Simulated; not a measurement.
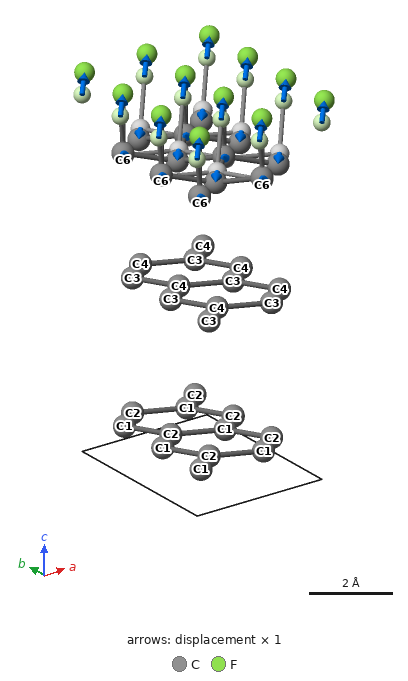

This is a constrained relaxation of a slab of composition C₆F (cut from the C2/m phase). The starting structure is drawn faded, the final one solid; blue arrows show the displacements, at their true length.

Style: ball-and-stick. Shown: the 2 × 3 repeat of the cell, outlined in the plane, without the vacuum, slightly off an axis.

Case: F put at a bridge C-C site. The slab is the (0 0 1) face of C with F on it. 2 atoms are held fixed.

Method: DFT PBE+D3(BJ), scalar-relativistic, plane waves, PAW. Settings: plane-wave cutoff 420 eV; k-point mesh 12 × 12 × 1; occupations gaussian; smearing width 0.05 eV; collinear spin; dipole correction; atoms relaxed in a fixed cell; force threshold 0.03 eV/Å; at most 70 steps.

> What did the optimiser do to the structure, and how much energy did it gain?

The largest move is that of the F atom, 0.63 Å at 44° to the normal (+c side). Largest moves by element: F 0.63 Å, C 0.34 Å. The cell stays as it was. Among the contacts that change: C–F 1.345 → 2.289 Å, C–F 1.344 → 1.473 Å, C–C 1.423 → 1.460 Å. Near contacts open: C–F (1.34 → 2.29 Å). Among the angles between lasting bonds that change: C–C–F 58.1° → 102.6°, C–C–C 120.0° → 115.2°, C–C–F 105.4° → 102.9°. Over 13 geometry steps the energy falls by 4.816 eV per cell of the calculation. The largest force component goes from 20 to 0.0098 eV/Å. The forces were under the threshold at step 10 (counted from 0), but the run went on from there. The program noted that the starting moments weren't kept. The run may lie on a higher electronic state than the lowest, so the end point isn't shown to be the ground-state structure.

Limits of the set-up: the periodic images lie only 2.5 Å apart, so the values are limited by the cell's size.

Time and hardware: the PBE+D3(BJ) relaxation behind this (7 atoms in its input) took 7 min (wall time) on one thread of Intel Xeon 6975P-C (Granite Rapids), with a peak memory of 0.83 GiB. Launch command: `dft run input.yaml --threads 1 --pin off --max-ram 2560MiB --backend cpu --events-out ev --progress --plain --runs-dir out`. The host was shared, and the program was a development build.
